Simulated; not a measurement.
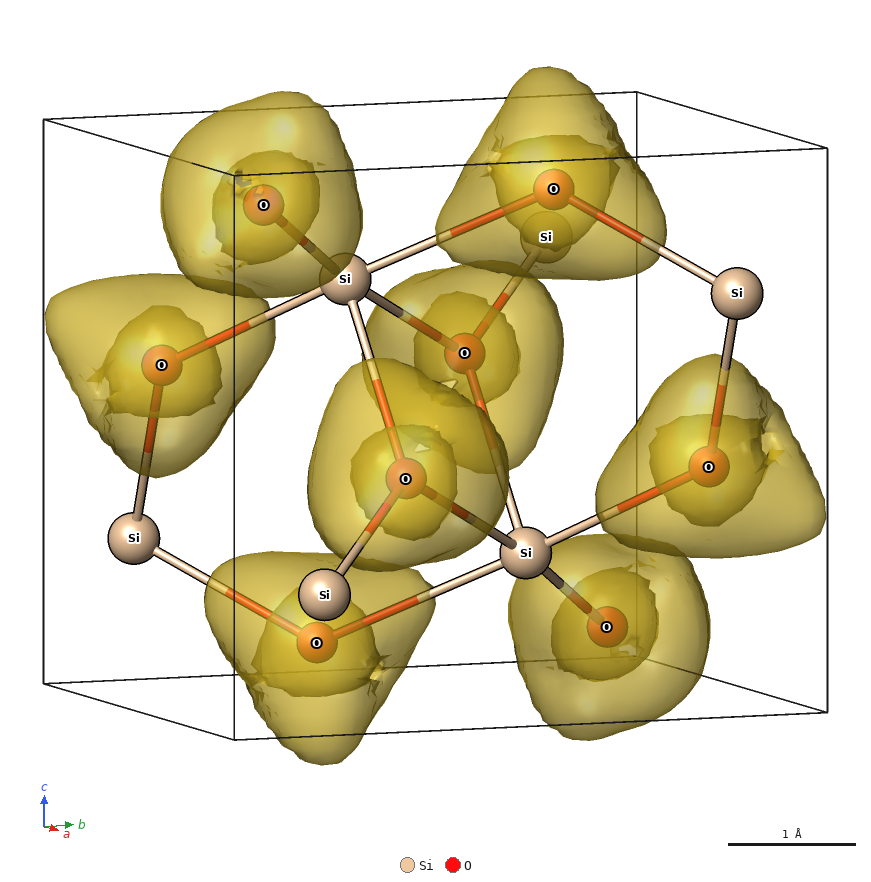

*SiO2. Isosurface of the electron localisation function at 0.75 (yellow), seen slightly off an axis. Only the valence region is drawn (cores and ρ < 0.01 e/Å³ removed). Sticks mark near contacts.*

Space group Pbcn; not relaxed (largest force 1.0 eV/Å); computed pressure about 6 GPa in this cell.

The calculation used DFT, PBE, PAW, plane waves, scalar-relativistic.

In a PAW calculation such maps are meaningful between the atoms, not at the nuclei.

What do the ELF domains correspond to?

The surface consists of eight regions on O in which the atom's valence shell and bonds are merged, counted in one cell of 12 atoms. Regions shared between cells count once.

Values along the shortest contacts:
Si–O (1.74 Å): the ELF peaks at about 0.85 between the atoms. Si–O (1.85 Å): the ELF peaks at about 0.85 between the atoms.

Metal or insulator at this level of theory?

It is gapped, with a Kohn–Sham gap of 5.6 eV on the k-point mesh, an upper bound to the gap of this method.

Run time: the run behind this (12 atoms in its input) needed 5.5 s on 2 threads of Arm Neoverse V2, with a peak memory of 0.39 GiB. Launch command: `dft run input.yaml --threads 2 --pin off --max-ram 5120MiB --backend cpu --events-out ev --progress --plain --runs-dir out`. The host was shared with other jobs. The program was a development build.
